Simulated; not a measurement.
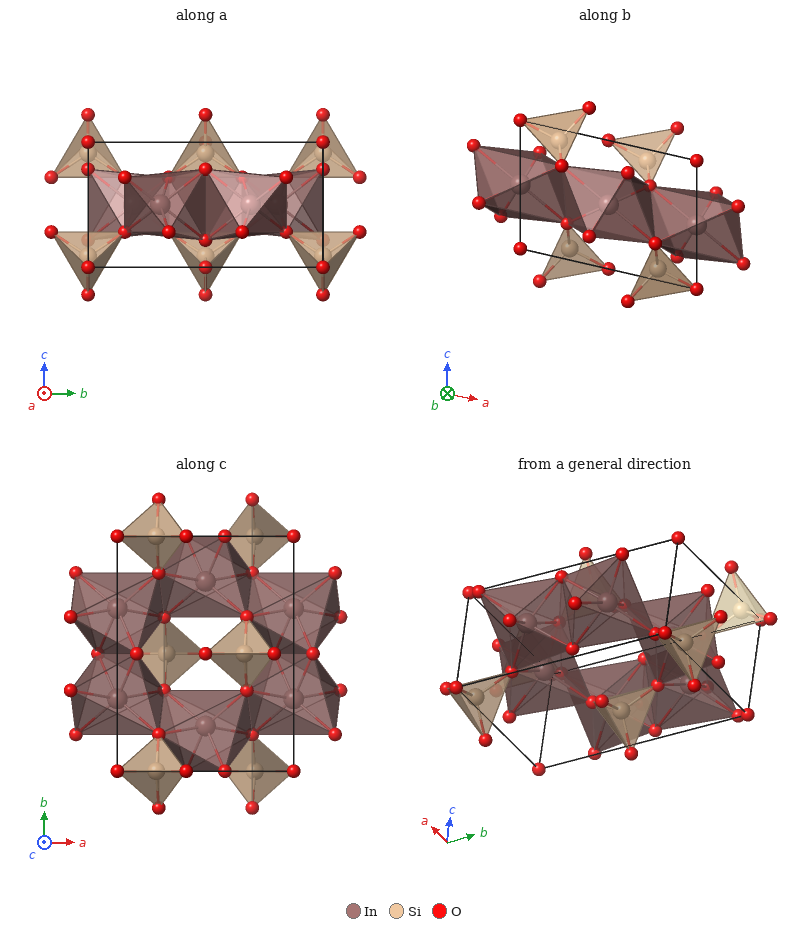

Drawn in the polyhedral manner and seen along the a axis, along the b axis, along the c axis and from a general direction. The edges of the conventional unit cell are marked. A few atoms beyond the faces are included.

Edges and angles: a = 6.67 Å, b = 8.66 Å, c = 4.74 Å, α = 90.00°, β = 102.94°, γ = 90.00°.

Treated as bonds: In–O up to 2.68 Å, O–Si up to 2.05 Å (cut-off distances).

The composition is In$_{2}$Si$_{2}$O$_{7}$.

What kind of lattice is this?

Base-centred monoclinic.

Which atoms are bonded to Si?

Each Si has four O in a tetrahedral arrangement at about 1.6 Å.

Which atoms are bonded to In?

Each In has six O at about 2.1 to 2.3 Å.

Describe the connectivity.

The bonds build a three-dimensional framework.

Shown is a measured structure from the Crystallography Open Database, scaled to 101.8 % of the listed volume, as it stood before any relaxation. A calculation with the program used it as input.

At this level of theory the cell isn't at rest (stretched, at -6 GPa), so its distances can differ from those at equilibrium, the more so the softer the solid.

Timing: the run behind this (11 atoms in its input) took 3.2 min (wall time) on one thread (processor not recorded). The program was a development build.
